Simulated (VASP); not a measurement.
MgO2 (space group Pa-3, No. 205): coordinates from a relaxation with VASP Kohn-Sham DFT of a periodic cell, PBE, VASP PAW PBE potentials, gw, light in VASP.

Space group Pa-3 (No. 205). a = 4.883 Å, b = 4.883 Å, c = 4.883 Å, α = 90.00°, β = 90.00°, γ = 90.00°
```tsv
atom	site	symmetry	x	y	z
Mg	4a	.-3.	0.0000	0.0000	0.0000
O	8c	.3.	0.5888	0.9112	0.0888
```

Bonds are taken as Mg–O below 2.4 Å and O–O below 1.7 Å. The graph is simplified in the usual way: terminal and isolated atoms are pruned, two-connected atoms become edges.

What net does this leave?

The result is a binodal (4,6)-connected, three-periodic net: O is a 4-connected node; Mg is a 6-connected node, in the ratio 2:1. It is a single net, without interpenetration.

```
node  links  point symbol       coordination sequence
   O      4            5⁶  4 18 37 70 105 169 206 292
  Mg      6        5¹²·8³  6 18 44 68 120 152 234 270
```

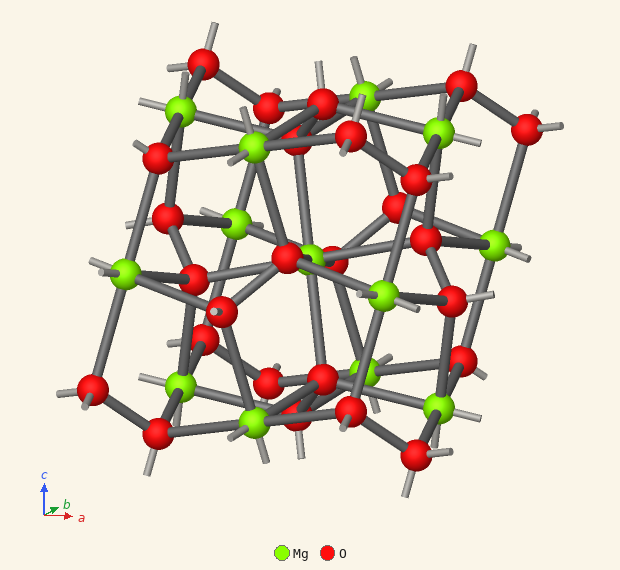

Nodes are coloured by element. Short stubs are edges that leave the cut-out.

Timing: the PBE cell relaxation behind this (12 atoms in its input) took 9.1 min of wall time on one MPI rank of Intel Xeon Platinum 8259CL (Skylake/Cascade Lake). The command was `mpirun -np 1 vasp_std > vasp.out`. The host was shared with other jobs, which can slow a run.
